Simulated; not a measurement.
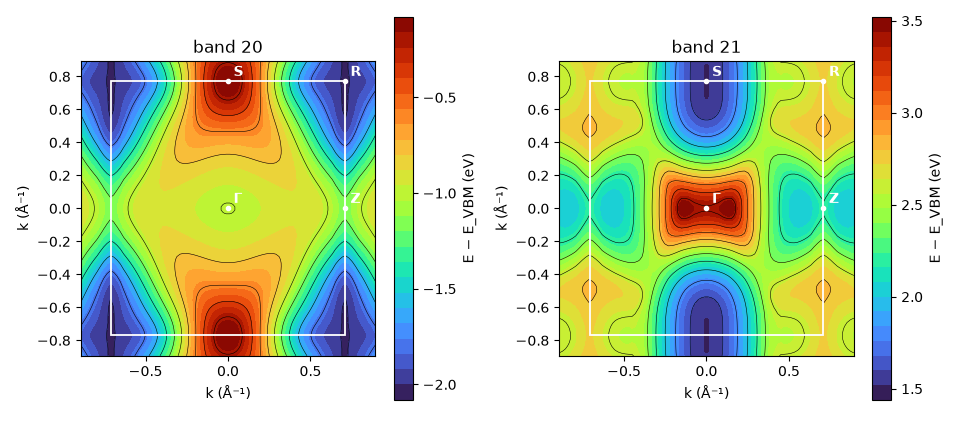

Two bands of InCl in space group Cmcm over the plane through Γ, Z and S: the highest mostly filled and the lowest mostly empty one.

Method: DFT PBEsol, scalar-relativistic, plane waves, PAW; levels and slopes on a dense k mesh at the converged density. No spin polarisation. k mesh for the levels: 20×20×18. The geometry was not relaxed. The cell comes from a database of computed structures, not from a measurement.

Give both levels and their distance at the named points.

Answer.
| point | lower band (eV) | upper band (eV) | distance (eV) |
| --- | --- | --- | --- |
| Γ | −1.00 | 3.41 | 4.42 |
| Z | −1.18 | 2.19 | 3.37 |
| S | −0.08 | 1.51 | 1.59 |
| R | −2.00 | 2.74 | 4.74 |

Where are the band edges of the whole zone?

Answer. The valence band has two equivalent maxima on the Σ₀–Γ line, principal masses 0.23, 0.36 and 1.12 mₑ; the conduction band has two equivalent minima on the T–Y line, principal masses 0.16, 0.37 and 0.37 mₑ. The gap is indirect, 1.04 eV at this level of theory (semilocal functionals give gaps that are too small, and can reorder valleys that lie close).

Spin-orbit coupling, left out here, can change the gap, its kind, the place of the band edges and the masses, since the compound holds In.

Timing: the run behind this (4 atoms in its input) took 3 min of wall time on one thread of Arm Neoverse V1, with a peak memory of 1.6 GiB. The command was `dft run input.yaml --threads 1 --pin off --max-ram 3072MiB --backend cpu --events-out ev --progress --plain --runs-dir out`. The host was shared with other jobs. The program was a development build.
